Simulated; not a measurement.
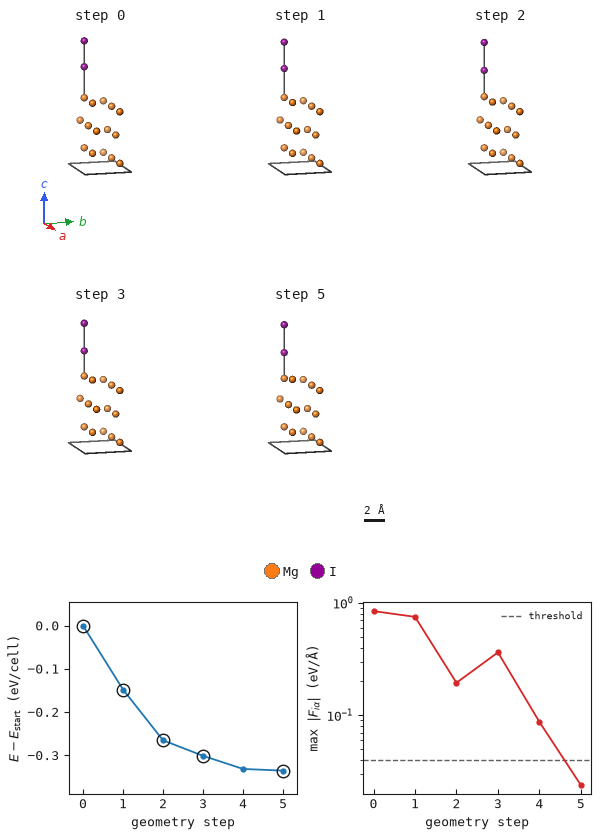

Frames of a constrained relaxation of a slab of composition Mg6I (cut from the P6_3/mmc phase), marked on the history of the run. The picture is a ball-and-stick view of the cell of the calculation, outlined in the plane, without the vacuum, seen slightly off an axis.

Case: 1 I2 a cell, upright, over a top Mg site. The slab is the (1 0 0) face of Mg with I2 on it. 6 atoms are held fixed.

All numbers below come from DFT PBE+D3(BJ), scalar-relativistic, plane waves, PAW. (plane-wave cutoff 420 eV; k-point mesh 3 × 4 × 1; occupations gaussian; smearing width 0.1 eV; no spin polarisation; dipole correction; atoms relaxed in a fixed cell; force threshold 0.04 eV/Å; at most 100 steps)

Q: Describe the path.

A: Over 5 geometry steps the energy falls by 0.335 eV per cell of the calculation. Largest force component left free by the constraints: 0.84 eV/Å at the start, 0.024 eV/Å at the end. The largest move is that of an I atom, 0.74 Å along the normal (−c). Largest moves by element: I 0.74 Å, Mg 0.30 Å. The lattice vectors keep their values. Some distances before and after: I–Mg 3.300 → 2.741 Å, I–I 2.764 → 2.976 Å. From step 0 to 1: an I atom moves most (0.19 Å), energy −0.148 eV per cell of the calculation. From step 1 to 2: an I atom moves most (0.19 Å), energy −0.117 eV per cell of the calculation. From step 2 to 3: an I atom moves most (0.19 Å), energy −35.9 meV per cell of the calculation. From step 3 to 5: a Mg atom moves most (0.25 Å), energy −34.2 meV per cell of the calculation.

```
step  E − E(0), meV/atom  largest force component, eV/Å
   0                0.00                         0.8425
   1              -10.56                         0.7493
   2              -18.95                         0.1943
   3              -21.52                         0.3620
   4              -23.68                         0.0872
   5              -23.96                         0.0239
```

Limits of the set-up: the periodic images lie only 5.1 Å apart, so the values are limited by the cell's size.

Cost: the PBE+D3(BJ) relaxation behind this (14 atoms in its input) took 99 s (wall time) on 4 threads of Intel Xeon Platinum 8488C (Sapphire Rapids), with a peak memory of 1.9 GiB. Launch command: `dft run input.yaml --threads 4 --pin off --max-ram 12288MiB --backend cpu --events-out ev --progress --plain --runs-dir out`. The host was shared, so the time is rough. The program was a development build.
